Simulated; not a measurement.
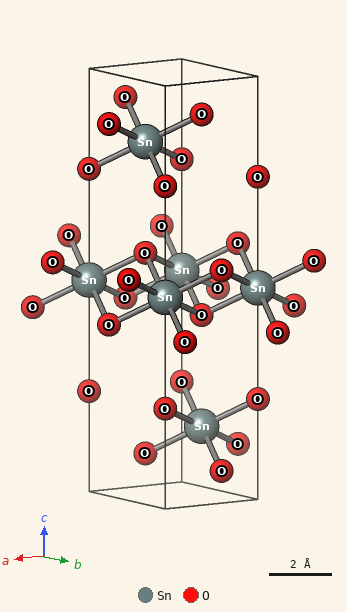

The starting point is a symmetric starting cell of SnO₂. Style: ball-and-stick. Shown: the conventional cell (3 times the calculation's cell), from a free direction. Lengths and directions refer to the drawn axes.

These are results of DFT PBE, scalar-relativistic, plane waves, PAW, not measurements. Set-up: plane-wave cutoff 420 eV; k-point mesh 12 × 12 × 12; occupations gaussian; smearing width 0.02 eV; no spin polarisation.

The variant: The cell is strained by +7.0 % along c and −2.0 % across it (volume +2.9 %) and the O atoms are displaced by 0.08 Å relative to the cell: O2 0.08 Å along −c. No relaxation follows. The starting cell wasn't computed here and needn't be at equilibrium, so the pressure needn't be due to the change alone.

The input:
```yaml
crystal:
  lattice:
    - [1.5855112474, 0.9153953455, 5.1388903434]
    - [-1.5855112474, 0.9153953455, 5.1388903434]
    - [0.0, -1.8307906911, 5.1388903434]
  atoms:
    - { symbol: Sn, position: [0.5, 0.5, 0.5] }
    - { symbol: O, position: [0.2320675263, 0.2320675263, 0.2320675263] }
    - { symbol: O, position: [0.7679324737, 0.7679324737, 0.7679324737] }
basis:
  ecutwfc: 420
kpoints:
  mp_grid: { grid: [12, 12, 12] }
hamiltonian:
  xc: pbe
scf:
  occupations: { method: gaussian, width: 0.02 }
output:
  forces: true
  stress: true
  eigenvalues: true
```

What does the calculation give for the changed structure?

Answer. The pressure is 6.7 GPa (not all of it need come from the change, since the unchanged cell can be under pressure at this level too). The principal stresses (compression positive) are 2.9 GPa along c and 8.6 GPa across it. The largest forces, 0.41 eV/Å, act on O2 and O3; on O3 it points along −c. The forces point straight back along the displacements (cosine −1.00). Near-neighbour distances before and after: O–Sn 2.125 → 2.090 Å. The space group stays R-3m (No. 166).

The changed structure in the same view:

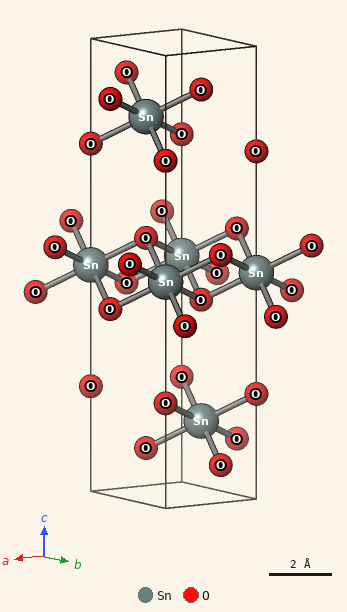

Timing: the PBE single point behind this (3 atoms in its input) took 11 s of wall time on one thread (processor not recorded). The program was a development build.
